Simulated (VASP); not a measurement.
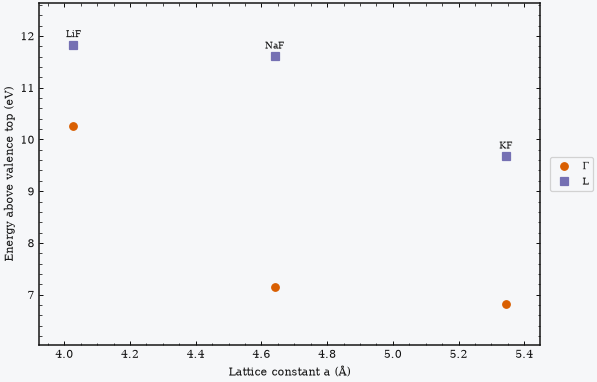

Lowest conduction level at each named k point, counted from the valence-band top at Γ, for three rocksalt crystals against the lattice constant, each in its database cell. All by VASP with r2SCAN, without spin-orbit coupling, no moments; potentials: VASP PAW PBE potentials, release 64 (F, Li_sv) (LiF); VASP PAW PBE potentials, release 64 (Na_pv, F) (NaF); VASP PAW PBE potentials, release 64 (K_sv, F) (KF).

> How does the value at Γ change from Li to K?

LiF 10.27, NaF 7.16 and KF 6.83 eV: it falls at each step to the heavier element.

> With the valence top at Γ, which of these have their lowest conduction level there too?

LiF, NaF and KF (direct among these points).

```
compound  a (Å)    k mesh  Γ (eV)  L (eV)
     LiF  4.028  12×12×12   10.27   11.83
     NaF  4.640  12×12×12    7.16   11.61
      KF  5.344  10×10×10    6.83    9.68
```

The PAW data sets were made with another functional. LDA, GGA and most meta-GGA functionals understate gaps. The cells aren't all at rest for this functional, so they lie at different pressures.

Wall-clock times with 2 atoms in the input: r2SCAN band structure (2 runs), 50 s to 5.2 min each; r2SCAN single point, 3.3 min. They ran on one MPI rank of various Intel Xeon processors. Launch command: `mpirun -np 1 vasp_std > vasp.out`. Each time covers all that its run computed. The hosts were shared with other jobs, which can slow a run.
